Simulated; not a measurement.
## Geometry relaxation of ZnS (part 2 of 2)

Continued. System: ZnS (4 atoms in the cell). Method: DFT PBE, scalar-relativistic, plane waves, PAW, no spin polarisation; cutoff 420 eV, 12×12×6 k-mesh, Gaussian smearing of 0.02 eV. The structure derives from a Materials Project entry.

Geometry of the input (Å; fractional positions):
```
3.8058  0.0000  0.0000
-1.9029  3.2959  0.0000
0.0000  0.0000  6.2380
Zn 0.3333  0.6667  0.0001
Zn 0.6667  0.3333  0.5001
S  0.3333  0.6667  0.3749
S  0.6667  0.3333  0.8749
```

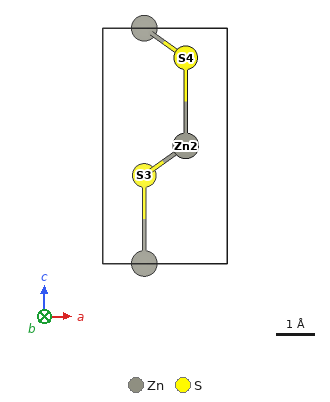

Figure 1. The geometry at step 2 of the log (ball-and-stick view of the cell of the calculation, along the b axis; atoms are numbered from 1 in the order of the input).

Output, continued:
```
SCF iter   1: F=—  HF=-8445.456573 eV  |F-HF|=—  |Δ(HF+E_count)|=         —  Δρ=5.46e-4  dr2=2.28e-4  ethr=1.15e-6  ⟨swp⟩=2.0  Hψ=9154  notcnv=0
preconditioner: auto → Resta (q_TF=auto, 2.385 Å⁻¹)  ε∞=6.5  [insulator: Δε(μ)=2.080 eV  Ē_g=10.534 eV  σ=0.020 eV  W_gap=1.00  n_scr=22 (ndim 8)  ℏωp=24.8 eV  f_vac=0.043  D(μ)=0.00/eV (n_scr^D=0)  ε∞_Penn≈6.5]
SCF iter   2: F=—  HF=-8445.456476 eV  |F-HF|=—  |Δ(HF+E_count)|=   9.67e-5  Δρ=2.70e-4  dr2=7.42e-5  ethr=6.32e-7  ⟨swp⟩=2.0  Hψ=2831  notcnv=0
SCF iter   3: F=—  HF=-8445.456483 eV  |F-HF|=—  |Δ(HF+E_count)|=   6.38e-6  Δρ=2.12e-4  dr2=2.08e-5  ethr=2.06e-7  ⟨swp⟩=2.0  Hψ=2876  notcnv=0
SCF iter   4: F=—  HF=-8445.456476 eV  |F-HF|=—  |Δ(HF+E_count)|=   6.25e-6  Δρ=5.08e-5  dr2=2.92e-6  ethr=5.77e-8  ⟨swp⟩=2.0  Hψ=2888  notcnv=0
SCF iter   5: F=-8445.456480 eV  HF=-8445.456479 eV  |F-HF|=5.33e-7  |Δ(HF+E_count)|=   2.78e-6  Δρ=1.65e-5  dr2=2.72e-7  ethr=1.11e-9  ⟨swp⟩=6.9  Hψ=12096  notcnv=0
SCF 3 converged in 5 iterations: F = -8445.456480 eV  dr2 = 2.72e-7
  greatest PAW one-centre occupation: 0.984 electrons in one spin orbital (limit 2), on the Zn atom at site 0 (counted from 0), in its partial waves of l = 2
relax step   3: F+E_penalty+E_count = -8445.45647981 eV  Δ(F+E_penalty+E_count) = -2.728e-3 eV  max|allowed force component| = 9.265e-4 eV/Å  Δτ_max = 0.0000 Å  P = +0.048 GPa  Ω = 80.681 Å³  energy of the carried Pulay correction = -1.021e-3 eV  (5 SCF iters, dr2 threshold 4.00e-7 eV, accepted)
Initial wavefunctions: pseudopotential atomic-orbital guess (no wavefunctions were taken with the density)
iter 1 solved again at ethr=1.48e-7 eV; its pass at ethr=3.10e-3 eV (dr2=5.34e-5 eV) is discarded
SCF iter   1: F=—  HF=-8445.455646 eV  |F-HF|=—  |Δ(HF+E_count)|=         —  Δρ=3.06e-4  dr2=2.06e-6  ethr=1.48e-7  ⟨swp⟩=3.0  Hψ=12747  notcnv=0
preconditioner: auto → Resta (q_TF=auto, 2.385 Å⁻¹)  ε∞=6.5  [insulator: Δε(μ)=2.082 eV  Ē_g=10.534 eV  σ=0.020 eV  W_gap=1.00  n_scr=22 (ndim 8)  ℏωp=24.8 eV  f_vac=0.042  D(μ)=0.00/eV (n_scr^D=0)  ε∞_Penn≈6.5]
SCF iter   2: F=—  HF=-8445.457005 eV  |F-HF|=—  |Δ(HF+E_count)|=   1.36e-3  Δρ=1.67e-4  dr2=2.18e-6  ethr=5.73e-9  ⟨swp⟩=2.0  Hψ=2993  notcnv=0
SCF iter   3: F=—  HF=-8445.457410 eV  |F-HF|=—  |Δ(HF+E_count)|=   4.05e-4  Δρ=6.31e-5  dr2=1.72e-7  ethr=5.73e-9  ⟨swp⟩=2.0  Hψ=2795  notcnv=0
SCF iter   4: F=—  HF=-8445.457489 eV  |F-HF|=—  |Δ(HF+E_count)|=   7.87e-5  Δρ=5.17e-6  dr2=2.22e-8  ethr=4.77e-10  ⟨swp⟩=2.0  Hψ=3017  notcnv=0
SCF iter   5: F=—  HF=-8445.457489 eV  |F-HF|=—  |Δ(HF+E_count)|=   1.54e-7  Δρ=2.55e-6  dr2=9.14e-9  ethr=6.17e-11  ⟨swp⟩=2.0  Hψ=2898  notcnv=0
SCF iter   6: F=—  HF=-8445.457489 eV  |F-HF|=—  |Δ(HF+E_count)|=   1.67e-8  Δρ=9.52e-7  dr2=1.39e-9  ethr=2.54e-11  ⟨swp⟩=2.1  Hψ=2942  notcnv=0
SCF iter   7: F=-8445.457489 eV  HF=-8445.457489 eV  |F-HF|=1.89e-10  |Δ(HF+E_count)|=   4.07e-9  Δρ=2.73e-7  dr2=3.51e-11  ethr=1.00e-12  ⟨swp⟩=4.6  Hψ=9199  notcnv=0
SCF 4 converged in 7 iterations: F = -8445.457489 eV  dr2 = 3.51e-11
  greatest PAW one-centre occupation: 0.984 electrons in one spin orbital (limit 2), on the Zn atom at site 1 (counted from 0), in its partial waves of l = 2
relax step   4: F+E_penalty+E_count = -8445.45748898 eV  Δ(F+E_penalty+E_count) = -1.009e-3 eV  max|allowed force component| = 9.670e-4 eV/Å  Δτ_max = 0.0000 Å  P = +0.048 GPa  Ω = 80.681 Å³  stress off target by 4.84e-2 GPa  SCF on the basis re-selected at this cell (its energy is not comparable with the rows above)  (7 SCF iters)
basis re-selected at this cell: Δ(F+E_penalty+E_count) = -1.009e-3 eV, ΔP = -0.000 GPa vs the last step (what re-selecting the basis moved, of the pressure what is left beyond the Pulay correction that the steps carried, after the strain that the cell walked since its last selection, with what the two solves' SCF thresholds leave and, on support functions, any second-order correction that the steps lacked; it is no measure of the basis error at this ecutwfc). This SCF's stress stands 4.84e-2 GPa from its target on what of the cell is left free (relax.cell.stress_tol is 5.00e-2 GPa) and its largest allowed force component is 9.67e-4 eV/Å (relax.f_tol is 5.00e-3 eV/Å): within both
SCF converged after 7 iterations
Free energy (F): -8445.457489 eV
Harris-Foulkes:  -8445.457489 eV  (|F-HF|=1.89e-10)
Internal energy: -8445.457489 eV  (E = F + TS)
E sigma→0 (E₀):  -8445.457489 eV
Fermi energy:    6.559952 eV
--- Per-component energies (eV) ---
  E_band       = 2.610606
  E_kinetic    = 475.662916
  E_local      = -4116.815783  (includes V_loc(G=0)·N_el)
  E_nonlocal   = 1285.932386
  E_hartree    = 1720.946109
  E_xc         = -468.220877
  E_vxc        = -278.331391  (∫ρ·V_xc dr)
  E_paw        = -4857.632197  (= ΣΔE_a)
  E_vpaw       = -805.728796  (= ΣTr[D̂ρ^β])
  E_aug_tail   = -0.000708  (compensation charges beyond the density's cutoff)
  E_ewald      = -2485.329335
  E_smearing   = -0.000000  (= −TS)
  E_closure    = -0.000000  (closes the sum)
  Σ components = -8445.457489   (vs F -8445.457489, Δ=0.00e0)
--- Forces (eV/Å), atoms counted from 1 ---
  atom   1  Zn     0.00000000    -0.00000000    -0.00096721
  atom   2  Zn    -0.00000000     0.00000000    -0.00096721
  atom   3  S      0.00000000    -0.00000000     0.00096679
  atom   4  S     -0.00000000     0.00000000     0.00096679
  max |Σ_I F_I| component: 8.59e-7 eV/Å
--- Stress (GPa, compression-positive) ---
        0.048439      -0.000000      -0.000000
       -0.000000       0.048439       0.000000
       -0.000000       0.000000       0.046134
  P = ⅓ Tr σ = 0.0477 GPa (0.477 kbar)
--- Band table (eV; the first three rows and the last of 76) ---
  k-point 0: bands = ["-7.4954", "-6.6042", "-0.7369", "-0.7247", "-0.7247", "-0.6461", "-0.6461", "-0.3045", "-0.3045", "-0.2322", "-0.2322", "-0.0805", "0.3476", "4.6632", "4.6632", "5.4437", "5.5193", "5.5193", "7.6004", "8.5707", "11.8246", "11.8246"]
  k-point 1: bands = ["-7.4441", "-6.6744", "-0.7397", "-0.7212", "-0.7212", "-0.6532", "-0.6532", "-0.3547", "-0.2984", "-0.2984", "-0.2356", "-0.2356", "0.8409", "4.7160", "4.7160", "4.8696", "5.4568", "5.4568", "8.1074", "8.6384", "11.8641", "11.8641"]
  k-point 2: bands = ["-7.2988", "-6.8569", "-0.7381", "-0.7103", "-0.7103", "-0.6712", "-0.6712", "-0.5919", "-0.2824", "-0.2824", "-0.2461", "-0.2461", "1.6935", "3.8139", "4.8634", "4.8634", "5.2902", "5.2902", "8.8115", "8.8192", "11.7441", "12.0042"]
  k-point 75: bands = ["-6.3694", "-6.3694", "-0.5996", "-0.5996", "-0.5681", "-0.5681", "-0.3669", "-0.3669", "-0.3027", "-0.3027", "0.0456", "0.0456", "0.8950", "0.8950", "2.5985", "2.5985", "4.2236", "4.2236", "9.9732", "9.9732", "11.8590", "11.8590"]
--- Relaxed structure (3 steps of the walk, 3 accepted, 1 SCFs on fresh bases) ---
  F+E_penalty+E_count = -8445.45748898 eV   max|allowed force component| = 9.670e-4 eV/Å   (the final SCF, on the basis selected at the relaxed cell)
  cell:  # Å, volume = 80.6813 Å³
    - [3.844066937297523, -2.915776195823803e-11, 4.569824233642654e-34]
    - [-1.9220334686235099, 3.329059621562076, -2.2849121167913082e-34]
    - [-1.4980559190908971e-33, 7.4902795954544855e-34, 6.304643061823546]
  atoms:
    - { symbol: Zn, position: [0.33333333333333326, 0.6666666666666665, 0.00026667360374141676] }
    - { symbol: Zn, position: [0.6666666666666666, 0.3333333333333333, 0.5002666736037413] }
    - { symbol: S, position: [0.33333333333333326, 0.6666666666666665, 0.3747333263962586] }
    - { symbol: S, position: [0.6666666666666666, 0.3333333333333333, 0.8747333263962583] }
```

Trajectory as extended XYZ (Å, eV, eV/Å), 4 frames, from step=1 to step=4:
```
4
Lattice="3.8058 0.0000 0.0000 -1.9029 3.2959 0.0000 0.0000 0.0000 6.2380" Properties=species:S:1:pos:R:3:forces:R:3 step=1 energy=-8445.43991 pressure_GPa=2.33
Zn    0.0000    2.1973    0.0009    0.0000   0.0000   0.0106
Zn    1.9029    1.0986    3.1199    0.0000   0.0000   0.0106
S     0.0000    2.1973    2.3384    0.0000   0.0000  -0.0106
S     1.9029    1.0986    5.4574    0.0000   0.0000  -0.0106
4
Lattice="3.8273 0.0000 0.0000 -1.9136 3.3145 0.0000 0.0000 0.0000 6.2799" Properties=species:S:1:pos:R:3:forces:R:3 step=2 energy=-8445.45375 pressure_GPa=0.95
Zn    0.0000    2.2097    0.0017    0.0000   0.0000   0.0041
Zn    1.9136    1.1048    3.1417    0.0000   0.0000   0.0041
S     0.0000    2.2097    2.3533    0.0000   0.0000  -0.0041
S     1.9136    1.1048    5.4932    0.0000   0.0000  -0.0041
4
Lattice="3.8441 0.0000 0.0000 -1.9220 3.3291 0.0000 0.0000 0.0000 6.3046" Properties=species:S:1:pos:R:3:forces:R:3 step=3 energy=-8445.45648 pressure_GPa=0.05
Zn    0.0000    2.2194    0.0017    0.0000   0.0000  -0.0009
Zn    1.9220    1.1097    3.1540    0.0000   0.0000  -0.0009
S     0.0000    2.2194    2.3626    0.0000   0.0000   0.0009
S     1.9220    1.1097    5.5149    0.0000   0.0000   0.0009
4
Lattice="3.8441 0.0000 0.0000 -1.9220 3.3291 0.0000 0.0000 0.0000 6.3046" Properties=species:S:1:pos:R:3:forces:R:3 step=4 energy=-8445.45749 pressure_GPa=0.05
Zn    0.0000    2.2194    0.0017    0.0000   0.0000  -0.0010
Zn    1.9220    1.1097    3.1540    0.0000   0.0000  -0.0010
S     0.0000    2.2194    2.3626    0.0000   0.0000   0.0010
S     1.9220    1.1097    5.5149    0.0000   0.0000   0.0010
```

Key numbers:

| quantity | value |
| --- | --- |
| outcome | converged |
| space group (tolerance 0.01 Å) | P6₃mc (186) |
| electrons treated | 36 |
| free energy | −8445.4575 eV |
| Fermi energy | 6.560 eV |
| gap on the k-point mesh | 2.08 eV |
| pressure | 0.05 GPa |
| final volume | 80.68 Å³ |
| largest force (length of the vector) at the end | 0.001 eV/Å |
| final cell | a = 3.844 Å, b = 3.844 Å, c = 6.305 Å, α = 90.00°, β = 90.00°, γ = 120.00° |
| hardware | 4 threads of Intel Xeon @ 2.50GHz (Skylake/Cascade Lake), 189 GiB of memory available, shared host |
| wall time | 30 s (CPU time 1.7 min) |
| peak memory | 0.47 GiB |
